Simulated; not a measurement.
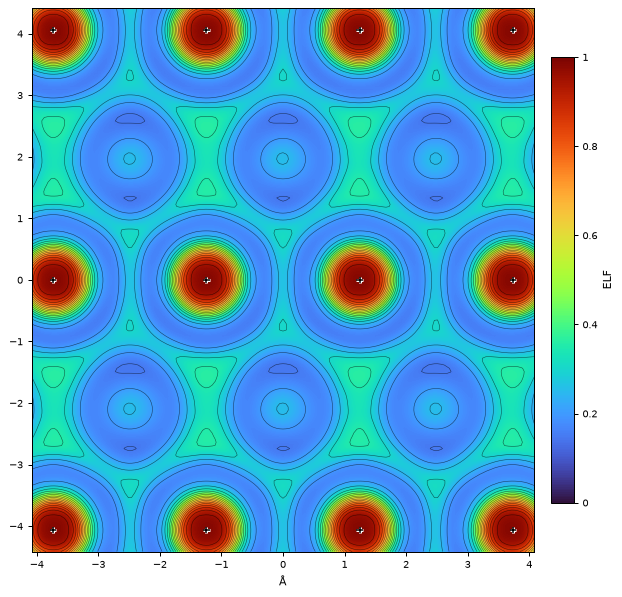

The electron localisation function on a plane through atoms (crosses mark nuclei in the plane).

All numbers below come from DFT, LDA, PAW with the program's default frozen-core files, scalar-relativistic.

Candidates:
A. Co, a = 2.49 Å, b = 2.49 Å, c = 4.06 Å, α = 90.00°, β = 90.00°, γ = 120.00°. Space group P-3m1; a cell that goes back to a database of computed crystals (as listed there, or changed since), not necessarily the ambient phase; spin-polarised.
B. GdTl3, a = 4.69 Å, b = 4.69 Å, c = 4.69 Å, α = 90.00°, β = 90.00°, γ = 90.00°. Space group Pm-3m; spin-polarised.

> Which system is this?

Candidate A: Co on the (010) plane of the conventional cell, which holds Co. Co–Co (2.49 Å): the ELF is about 0.25 at the midpoint; no localised pair shows between them.

Timing: of two timed runs behind this (inputs of 2 to 4 atoms), the shorter took 8.4 s of wall time and the longer 12 min, on 2 threads of Arm Neoverse V1. The hosts were shared, and the program was a development build.
